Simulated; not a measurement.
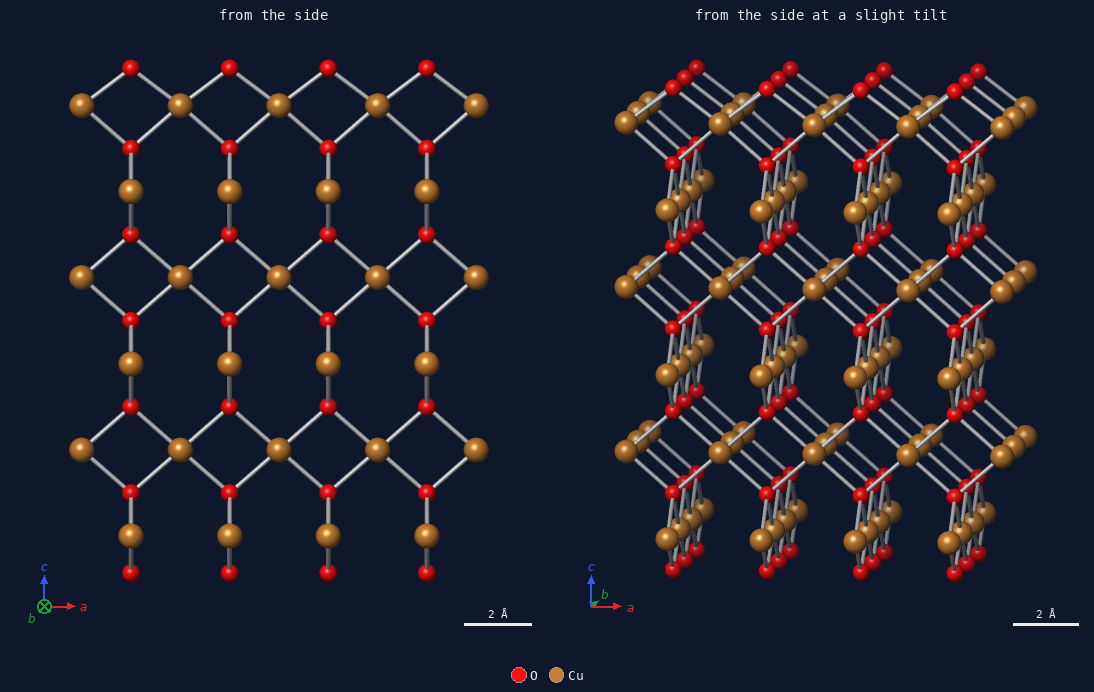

A ball-and-stick picture of a periodic slab, seen from the side and from the side at a slight tilt. The surface normal points up in side views; the vacuum is left out. 4×3 cells are drawn in the plane, with atoms at the edges repeated.

The cell holds 6 Cu, 7 O. The slab was cut from bulk CuO (Cccm).

> With which atoms do the two faces end?

The top face ends in O, the bottom face in O. The two faces are alike.

> Read the thickness off the scale bar.

About 15 Å from the lowest to the highest atom.

> Name the atomic layers in order from the top face down.

13 planes: O / Cu / O / Cu / O / Cu / O / Cu / O / Cu / O / Cu / O.

> Name the surface by its Miller indices.

(0 0 1).

It derives from a structure based on an entry of the Materials Project, from which, or from its relaxed cell, a slab was cut. The atoms were relaxed in a fixed cell with the program, DFT PBE, scalar-relativistic, plane waves, PAW.

Run time: the PBE relaxation behind this (13 atoms in its input) took 6.7 min on 2 threads of Intel Xeon at 2.6 GHz (Ice Lake), with a peak memory of 1.5 GiB. The host was shared with other jobs. The program was a development build.
